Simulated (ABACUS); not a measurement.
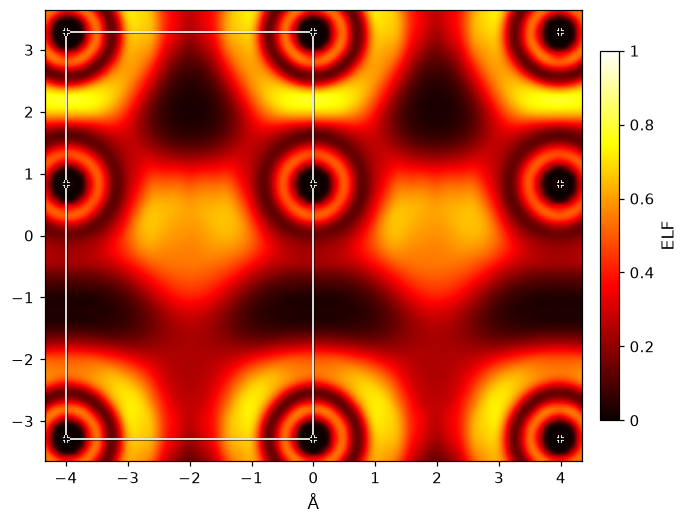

The ELF on a plane through atoms (crosses mark nuclei in the plane).

These are results of Kohn-Sham DFT of a periodic cell, PBEsol, PseudoDojo NC SR 0.4.1 PBEsol standard in ABACUS, not measurements.

Candidates:
A. BaTiO3, a = 5.65 Å, b = 5.65 Å, c = 6.96 Å, α = 90.00°, β = 90.00°, γ = 120.00°. Space group R3m.
B. GaAs, a = 3.99 Å, b = 3.99 Å, c = 6.59 Å, α = 90.00°, β = 90.00°, γ = 120.00°. Space group P6₃mc; a structure from a database of computed crystals, not necessarily the ambient phase.
C. Al, a = 2.81 Å, b = 2.83 Å, c = 2.85 Å, α = 60.85°, β = 62.00°, γ = 62.36°. Space group P-1; changed on purpose from its base cell (cell strained at random at fixed volume).

### Which system is this?

Candidate B: GaAs on the (100) plane of the conventional cell, which holds As and Ga. Ga–As (2.46 Å): the ELF peaks at about 0.80 between the atoms (a covalent bond).

Cost: 3 timed runs behind this (PBEsol single point) took 9.5 to 44 s of wall time each, on 4 MPI ranks of AMD EPYC 7R43 (Zen 3) or Intel Xeon 6975P-C (Granite Rapids). Launch command: `OMP_NUM_THREADS=1 mpirun -np 4 abacus > log`. The hosts were shared, so the times are rough.
